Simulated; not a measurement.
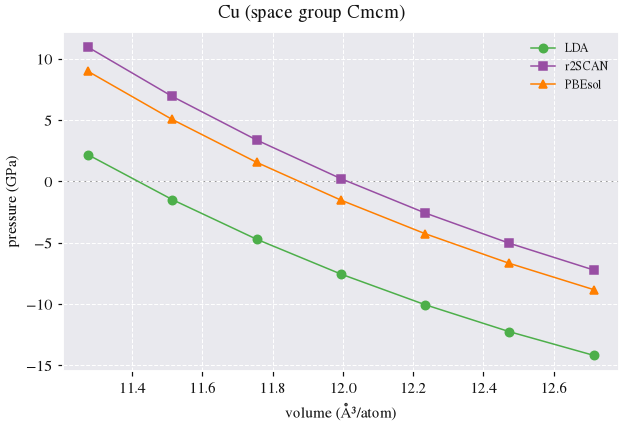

The figure shows the pressure against volume, with one curve for each functional, for Cu (space group Cmcm).

How it was computed, with an electronic-structure code: plane-wave DFT, no spin polarisation; energies at scaled volumes of the given cell, shape and fractions fixed, counted from the fit's minimum, third-order Birch-Murnaghan fit. All runs: no spin polarisation.

- k mesh: 11×11×11
- occupations: Fermi–Dirac
- smearing width: 0.05 eV
- potentials: built-in PAW

Settings that differ: LDA: density cutoff 1680 eV, wave cutoff 420 eV; r2SCAN: density cutoff 2000 eV, wave cutoff 500 eV; PBEsol: density cutoff 1680 eV, wave cutoff 420 eV.

Order the curves by fitted equilibrium volume, smallest first.

LDA 11.413, PBEsol 11.871, r2SCAN 12.012 Å³/atom.

Order the curves by fitted bulk modulus, smallest first.

r2SCAN 147.1, PBEsol 152.9, LDA 172.5 GPa.

Note: the atomic fractions, and in a volume scan the shape, are frozen while scaling, which makes layered, chain and framework solids too stiff.

The computed values:

LDA:
```csv
volume (Å³/atom),pressure (GPa)
11.27,2.17
11.51,-1.49
11.75,-4.72
11.99,-7.56
12.23,-10.06
12.47,-12.26
12.71,-14.19
```

r2SCAN:
```csv
volume (Å³/atom),pressure (GPa)
11.27,10.94
11.51,6.92
11.75,3.37
11.99,0.22
12.23,-2.58
12.47,-5.05
12.71,-7.23
```

PBEsol:
```csv
volume (Å³/atom),pressure (GPa)
11.27,8.97
11.51,5.04
11.75,1.55
11.99,-1.53
12.23,-4.27
12.47,-6.69
12.71,-8.83
```

Timing: 24 timed runs behind this (inputs of 2 atoms) took 3.7 to 36 s of wall time each (median 4.8 s), on 2 threads of Intel Xeon Platinum 8488C (Sapphire Rapids) or Intel Xeon at 2.7 GHz. For example: PBEsol single point (7 runs), 4 to 6.1 s each; r2SCAN single point (7 runs), 4.7 to 6 s each; LDA equation of state, 30 s; r2SCAN equation of state, 36 s. The times give a sense of scale, and aren't a controlled comparison. The hosts were shared, and the program was a development build.
